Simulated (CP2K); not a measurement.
**Energy of PbTe along an even scaling of the cell**

System: PbTe (2 atoms in the cell).
Method: Kohn-Sham DFT of a periodic cell, LDA, GTH-PADE with UZH-TZVP basis, no spin polarisation (CP2K 2026.2).

The 6 runs differ only in the geometry, by an even scaling of the cell at fixed fractional positions. The structure derives from an entry of the Crystallography Open Database.

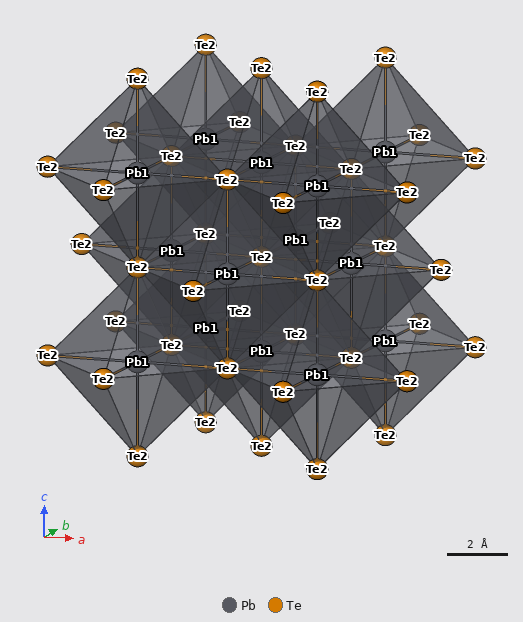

Figure 1. The structure of run 4 (polyhedral view of the cell 4 times as large as that of the calculation, set on its symmetry axes, seen slightly off an axis; polyhedra are completed across the faces of the cell; atoms are numbered from 1 in the order of the input).

### Input of run 4
```
&GLOBAL
  PROJECT tepb_eos
  RUN_TYPE ENERGY_FORCE
  PRINT_LEVEL LOW
&END GLOBAL
&FORCE_EVAL
  METHOD QS
  STRESS_TENSOR ANALYTICAL
  &DFT
    BASIS_SET_FILE_NAME BASIS_MOLOPT_UZH
    POTENTIAL_FILE_NAME GTH_POTENTIALS
    WFN_RESTART_FILE_NAME previous-RESTART.kp
    &MGRID
      CUTOFF 450
      REL_CUTOFF 60
      NGRIDS 5
    &END MGRID
    &QS
      METHOD GPW
      EPS_DEFAULT 1.0E-9
    &END QS
    &KPOINTS
      SCHEME MONKHORST-PACK 7 7 7
      GAMMA_CENTERED T
      SYMMETRY T
      SYMMETRY_BACKEND SPGLIB
    &END KPOINTS
    &SCF
      SCF_GUESS RESTART
      EPS_SCF 1.0E-6
      MAX_SCF 100
      ADDED_MOS 10
      CHOLESKY OFF
      EPS_EIGVAL 1.0E-7
      &DIAGONALIZATION ON
        ALGORITHM STANDARD
      &END DIAGONALIZATION
      &MIXING ON
        METHOD BROYDEN_MIXING
        ALPHA 0.4
        BETA 1.5
        NBUFFER 8
      &END MIXING
      &SMEAR ON
        METHOD FERMI_DIRAC
        ELECTRONIC_TEMPERATURE 116.05
      &END SMEAR
    &END SCF
    &XC
      &XC_FUNCTIONAL
        &LDA_X
        &END LDA_X
        &LDA_C_PW
        &END LDA_C_PW
      &END XC_FUNCTIONAL
    &END XC
    &PRINT
      &KPOINTS ON
      &END KPOINTS
      &MULLIKEN ON
      &END MULLIKEN
      &MO ON
        ENERGIES T
        OCCUPATION_NUMBERS T
        &EACH
          QS_SCF 0
        &END EACH
        ADD_LAST NUMERIC
      &END MO
    &END PRINT
  &END DFT
  &SUBSYS
    &CELL
      A 4.5995853259 0.0000000000 0.0000000000
      B 2.2997926629 3.9833577391 0.0000000000
      C 2.2997926629 1.3277859130 3.7555456923
      PERIODIC XYZ
    &END CELL
    &COORD
      SCALED
      Pb  0.0000000000 0.0000000000 0.0000000000
      Te  0.5000000000 0.5000000000 0.5000000000
    &END COORD
    &KIND Pb
      BASIS_SET TZVP-MOLOPT-PBE-GTH-q4
      POTENTIAL GTH-PADE-q4
    &END KIND
    &KIND Te
      BASIS_SET TZVP-MOLOPT-PBE-GTH-q6
      POTENTIAL GTH-PADE-q6
    &END KIND
    &PRINT
      &ATOMIC_COORDINATES ON
      &END ATOMIC_COORDINATES
      &CELL ON
      &END CELL
    &END PRINT
  &END SUBSYS
  &PRINT
    &FORCES ON
    &END FORCES
    &STRESS_TENSOR ON
    &END STRESS_TENSOR
  &END PRINT
&END FORCE_EVAL
```

Command:
```bash
OMP_NUM_THREADS=1 cp2k.psmp -i tepb_eos.inp -o tepb_eos.out
```

Lattice vectors (Å) and fractional positions of run 4:
```
   4.599585    0.000000    0.000000
   2.299793    3.983358    0.000000
   2.299793    1.327786    3.755546
Pb  0.000000  0.000000  0.000000
Te  0.500000  0.500000  0.500000
```

Run 5 differs from it as follows:
```diff
-      A 4.5995853259 0.0000000000 0.0000000000
-      B 2.2997926629 3.9833577391 0.0000000000
-      C 2.2997926629 1.3277859130 3.7555456923
+      A 4.6294536000 0.0000000000 0.0000000000
+      B 2.3147268000 4.0092244233 0.0000000000
+      C 2.3147268000 1.3364081411 3.7799330360
```

### Results, with one run withheld

```tsv
run	volume per atom (Å³)	free energy per atom, from the lowest run given (meV)	pressure (GPa)	gap on the mesh (eV)
1	31.706	0.00	0.50	0.90
2	32.380	0.07	−0.51	0.92
3	33.055	4.16	−1.41	0.95
4	34.404	22.68	−2.93	0.99
5	35.079	?	?	?
6	35.753	52.61	−4.13	1.02
```

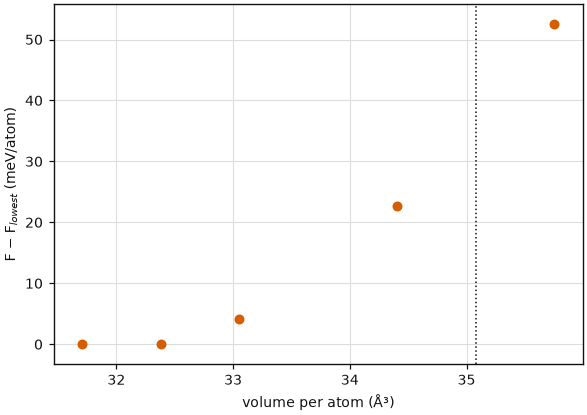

Figure 2. Free energy per atom of the runs given; the dotted line marks run 5.

What should run 5 give?

A cubic polynomial in V^(−2/3) (the Birch–Murnaghan form), fitted to the 5 runs given, misses them by under 0.01 meV per atom. With x = V^(−2/3) − 0.09641 Å⁻², it reads F = 7.7209 − 5969.9 x + 1.077e+06 x² + 2.6612e+06 x³ (meV per atom). At run 5 it gives 36.39 meV per atom, and the run itself gives 36.38. The slope of the fit gives a pressure −dF/dV of −3.57 GPa there, and the run prints −3.57 GPa. The fit has its minimum at 32.029 Å³ per atom, where V d²F/dV² gives 48 GPa: the bulk modulus at this level, since symmetry fixes the shape and the positions. The gap on the mesh goes, without turning, from 0.90 eV in run 1 to 1.02 eV in run 6; run 5 has 1.01 eV. These are gaps of this functional on this mesh, which can miss the band edges; they aren't the measured gap.

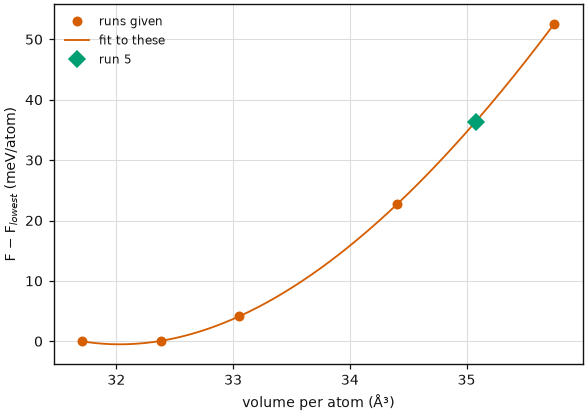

Figure 3. The fit and the withheld run.

### Some lines of the output (run 5)
```
[...]
 MO| Band gap:            0.036995 a.u.          1.006691 eV
 MO| Band gap:            0.119205 a.u.          3.243731 eV
 MO| Band gap:            0.221933 a.u.          6.039106 eV
 MO| Band gap:            0.228521 a.u.          6.218364 eV
 MO| Band gap:            0.233684 a.u.          6.358867 eV
 MO| Band gap:            0.179481 a.u.          4.883934 eV
 MO| Band gap:            0.086598 a.u.          2.356461 eV
 MO| Band gap:            0.049744 a.u.          1.353599 eV
 MO| Band gap:            0.122030 a.u.          3.320603 eV
 MO| Band gap:            0.165228 a.u.          4.496088 eV
 MO| Band gap:            0.090922 a.u.          2.474121 eV
 MO| Band gap:            0.072966 a.u.          1.985509 eV
 MO| Band gap:            0.114722 a.u.          3.121743 eV
 MO| Band gap:            0.086818 a.u.          2.362426 eV
```

Notes: Spin–orbit coupling is left out, which matters for Pb.

Time and hardware: 6 timed runs behind this (LDA single point; inputs of 2 atoms) took 9.4 to 12 s of wall time each (median 11 s), on one thread of Arm Neoverse V1. The hosts were shared with other jobs, which can slow a run.
